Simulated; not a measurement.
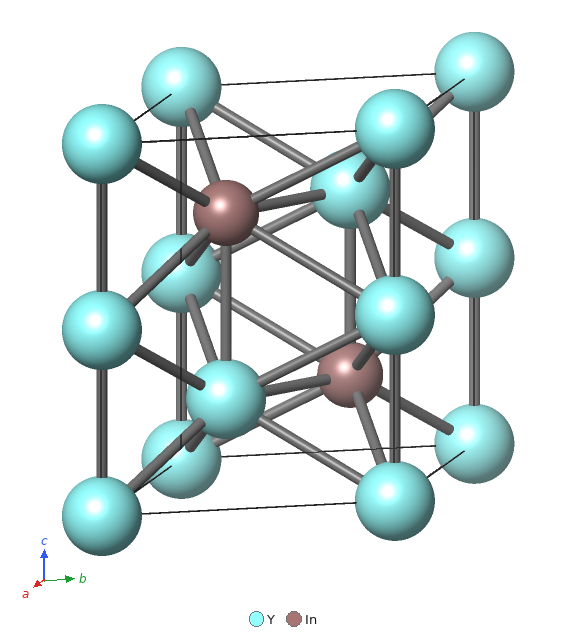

This ball-and-stick model is shown slightly off an axis. One conventional unit cell is framed, with atoms on its boundary repeated. Cell: a = 5.41 Å, b = 5.41 Å, c = 6.77 Å, α = 90.00°, β = 90.00°, γ = 120.00°.

The structure was taken from a structure as deposited in the Crystallography Open Database. Earlier steps of the study may have refined or changed the cell and positions. The program was used for an electronic-structure calculation on it.

**What structure is drawn here?**

The material is Y₂In. Space group: P6_3/mmc (No. 194). Lattice: primitive hexagonal. Type of structure: Ni₂In type. Counting shared atoms by their share gives 4 Y, 2 In, or 6 atoms. Each In atom has eleven Y at about 3.1 to 3.6 Å around it. Y takes two kinds of site: 2d with six Y and five In (about 3.6 Å to Y, 3.1 to 3.4 Å to In); 2a with eight Y and six In (about 3.4 to 3.6 Å to Y, 3.6 Å to In). The bonds build a three-dimensional framework.

Setup: DFT PBEsol, scalar-relativistic, plane waves, PAW; a basis cut at 420 eV, k-point mesh 9×9×6, Gaussian smearing of 0.1 eV, no spin polarisation.

**Does it come out as a metal, or with a gap?**

A metal: bands cross the Fermi level.

**How are the electrons shared out in a Bader analysis?**

Y +0.91 to +1.11 e; In -2.02 e.

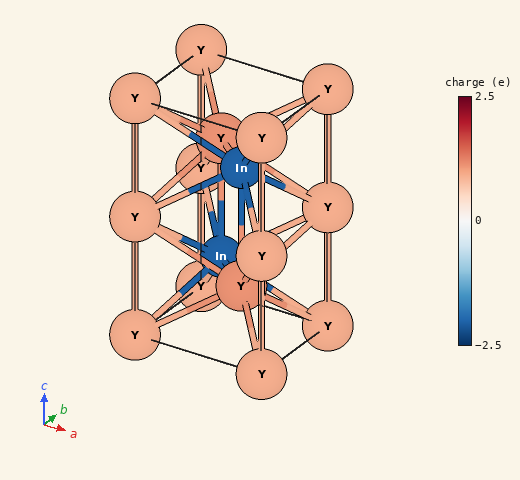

The atoms coloured by those charges. The run's cell of 6 atoms is drawn.

**Has the structure come to rest?**

No. All forces vanish to within 0.01 eV/Å. The pressure is -2.5 GPa, so the cell would contract.

The PBEsol single point behind this (6 atoms in its input) took 2 min (wall time) on one thread (processor not recorded). The program was a development build.
